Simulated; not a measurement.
**Energy of Bi$_{2}$Te$_{3}$ along a strain of the cell**

System: Bi$_{2}$Te$_{3}$ (C2/m, 5 atoms in the cell).
Method: DFT LDA, scalar-relativistic, plane waves, PAW, no spin polarisation.

The 5 runs differ only in the geometry, by a strain of the cell at fixed fractional positions. Against run 3, the strain is εyy = −0.01 η, εyz = η and εzz = −0.01 η. The structure derives from an entry of the Crystallography Open Database.

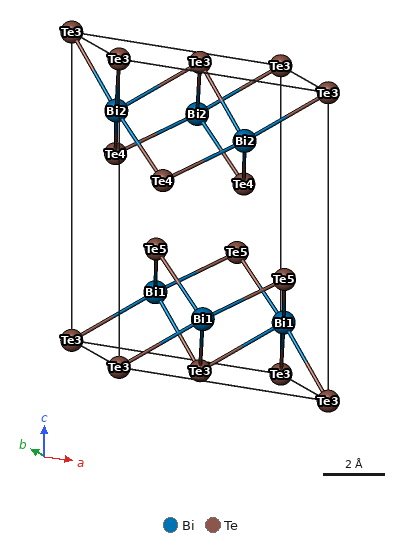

Figure 1. The structure of run 3 (ball-and-stick view of the cell 2 times as large as that of the calculation, set on its symmetry axes, seen slightly off an axis; atoms are numbered from 1 in the order of the input).

**Input of run 3**
```yaml
crystal:
  lattice:
    - [2.1930005584, 1.3423719877, 10.175165971]
    - [-2.1930005584, 1.3423719877, 10.175165971]
    - [0.0, -2.4560164004, 10.1466780581]
  atoms:
    - { symbol: Bi, position: [0.4, 0.4, 0.4] }
    - { symbol: Bi, position: [0.6, 0.6, 0.6] }
    - { symbol: Te, position: [0.0, 0.0, 0.0] }
    - { symbol: Te, position: [0.2095, 0.2095, 0.2095] }
    - { symbol: Te, position: [0.7905, 0.7905, 0.7905] }
basis:
  ecutwfc: 420
kpoints:
  mp_grid: { grid: [12, 12, 12] }
hamiltonian:
  xc: lda
scf:
  occupations: { method: gaussian, width: 0.03 }
output:
  forces: true
  stress: true
  eigenvalues: true
```

Command:
```bash
dft run input.yaml --threads 1 --pin off --max-ram 2560MiB --backend cpu --events-out ev --progress --plain --runs-dir out
```

Run 4 differs from it as follows:
```diff
-    - [2.1930005584, 1.3423719877, 10.175165971]
-    - [-2.1930005584, 1.3423719877, 10.175165971]
-    - [0.0, -2.4560164004, 10.1466780581]
+    - [2.1930005584, 1.4948570377, 10.1941579129]
+    - [-2.1930005584, 1.4948570377, 10.1941579129]
+    - [0.0, -2.3035313504, 10.1086941742]
```

**Results, with one run withheld**

```tsv
run	strain parameter η (%)	free energy per atom, from the lowest run given (meV)	pressure (GPa)	gap on the mesh (eV)
1	−3.7502	19.70	−1.44	0.13
2	−2.2501	3.85	−1.69	0.19
3	0.0000	0.00	−1.75	0.20
4	1.5001	?	?	?
5	2.2501	17.15	−1.47	0.14
```

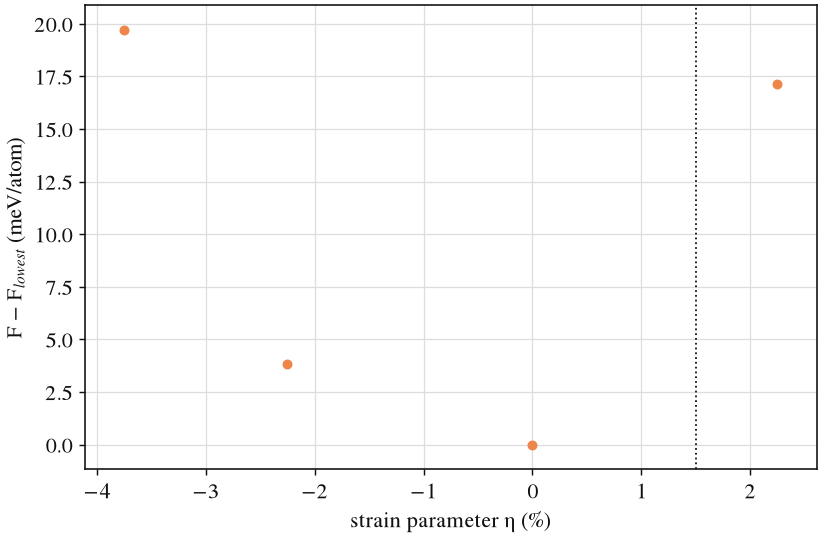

Figure 2. Free energy per atom of the runs given; the dotted line marks run 4.

Fit the runs given and predict run 4.

A quadratic polynomial in the coordinate, fitted to the 4 runs given, misses them by at most 0.38 meV per atom. With x = η + 0.9375, it reads F = −1.0993 − 1.1982 x + 2.1813 x² (meV per atom). At run 4 it gives 8.94 meV per atom, and the run itself gives 9.29. The fit has its minimum at η = −0.6628 %. The gap on the mesh lies between 0.13 eV (run 1) and 0.20 eV (run 3); run 4 has 0.17 eV. These are gaps of this functional on this mesh, which can miss the band edges; they aren't the measured gap.

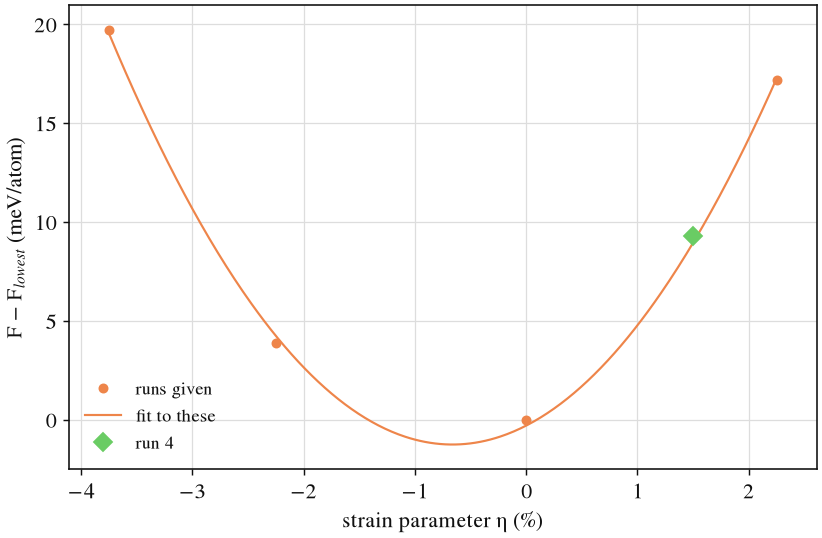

Figure 3. The fit and the withheld run.

**Output, shortened to warnings, some set-up lines, iterations and results (run 4)**
```
Basis set: ecut = 420 eV, 3357 PW (Γ), FFT grids on a1−a2, a1−a3, a3
Symmetry: 4 space group operations
k-points: 476 of 1728
Initial density: superposition of atomic densities (neutral atoms: chi_scale 0, normalization atom), corrected by the library's trained network
[...]
SCF iter   1: F=—  HF=-44654.315696 eV  |F-HF|=—  |Δ(HF+E_count)|=         —  Δρ=4.04e-3  dr2=1.83e-2  ethr=1.77e-3  ⟨swp⟩=9.3  Hψ=100056  notcnv=0  defer=50
SCF iter   2: F=—  HF=-44654.307910 eV  |F-HF|=—  |Δ(HF+E_count)|=   7.79e-3  Δρ=2.18e-3  dr2=4.34e-3  ethr=2.35e-5  ⟨swp⟩=2.4  Hψ=40199  notcnv=0  defer=810
SCF iter   3: F=—  HF=-44654.307102 eV  |F-HF|=—  |Δ(HF+E_count)|=   8.08e-4  Δρ=5.83e-4  dr2=2.95e-3  ethr=5.56e-6  ⟨swp⟩=2.1  Hψ=36005  notcnv=0  defer=344
SCF iter   4: F=—  HF=-44654.306764 eV  |F-HF|=—  |Δ(HF+E_count)|=   3.38e-4  Δρ=2.04e-4  dr2=1.09e-4  ethr=3.79e-6  ⟨swp⟩=1.7  Hψ=22506  notcnv=0  defer=344
SCF iter   5: F=—  HF=-44654.306742 eV  |F-HF|=—  |Δ(HF+E_count)|=   2.16e-5  Δρ=5.86e-5  dr2=8.25e-6  ethr=1.40e-7  ⟨swp⟩=2.0  Hψ=40049  notcnv=0  defer=344
SCF iter   6: F=—  HF=-44654.306738 eV  |F-HF|=—  |Δ(HF+E_count)|=   4.32e-6  Δρ=1.47e-5  dr2=3.89e-7  ethr=1.06e-8  ⟨swp⟩=2.0  Hψ=38432  notcnv=0  defer=344
SCF iter   7: F=-44654.306738 eV  HF=-44654.306738 eV  |F-HF|=3.75e-8  |Δ(HF+E_count)|=   3.60e-8  Δρ=4.88e-6  dr2=4.78e-8  ethr=1.28e-10  ⟨swp⟩=8.9  Hψ=103885  notcnv=0
SCF 1 converged in 7 iterations: F = -44654.306738 eV  dr2 = 4.78e-8
SCF converged after 7 iterations
Free energy (F): -44654.306738 eV
Harris-Foulkes:  -44654.306738 eV  (|F-HF|=3.75e-8)
Internal energy: -44654.306738 eV  (E = F + TS)
E sigma→0 (E₀):  -44654.306738 eV
Fermi energy:    9.077889 eV
--- Per-component energies (eV) ---
  E_band       = -1011.119285
  E_kinetic    = 1149.683113
  E_local      = -6897.380625  (includes V_loc(G=0)·N_el)
  E_nonlocal   = 215.405571
  E_hartree    = 3425.707959
  E_xc         = -673.550292
  E_vxc        = -604.904021  (∫ρ·V_xc dr)
  E_paw        = -34234.952172  (= ΣΔE_a)
  E_vpaw       = -1725.324361  (= ΣTr[D̂ρ^β])
  E_aug_tail   = -0.001622  (compensation charges beyond the density's cutoff)
  E_ewald      = -7641.244884
  E_core_change = 2.026214  (= ΣΔE_core)
  E_smearing   = -0.000000  (= −TS)
  E_closure    = -0.000000  (closes the sum)
  Σ components = -44654.306738   (vs F -44654.306738, Δ=0.00e0)
--- Forces (eV/Å), atoms counted from 1 ---
  atom   1  Bi     0.00000000     0.11093152     0.07841171
  atom   2  Bi     0.00000000    -0.11093152    -0.07841171
  atom   3  Te     0.00000000     0.00000000    -0.00000000
  atom   4  Te     0.00000000     0.27147542     0.17938156
  atom   5  Te     0.00000000    -0.27147542    -0.17938156
  max |Σ_I F_I| component: 5.55e-17 eV/Å
--- Stress (GPa, compression-positive) ---
       -0.406185      -0.000000       0.000000
       -0.000000      -2.519091      -2.201934
        0.000000      -2.201934      -1.864504
  P = ⅓ Tr σ = -1.5966 GPa (-15.966 kbar)
```

Notes: Spin–orbit coupling is left out, which matters for Bi.

Time and hardware: 5 timed runs behind this (LDA single point; inputs of 5 atoms) took 91 s to 2.2 min of wall time each (median 1.9 min), on one thread of Intel Xeon 6975P-C (Granite Rapids). The hosts were shared, so the times are rough. The program was a development build.
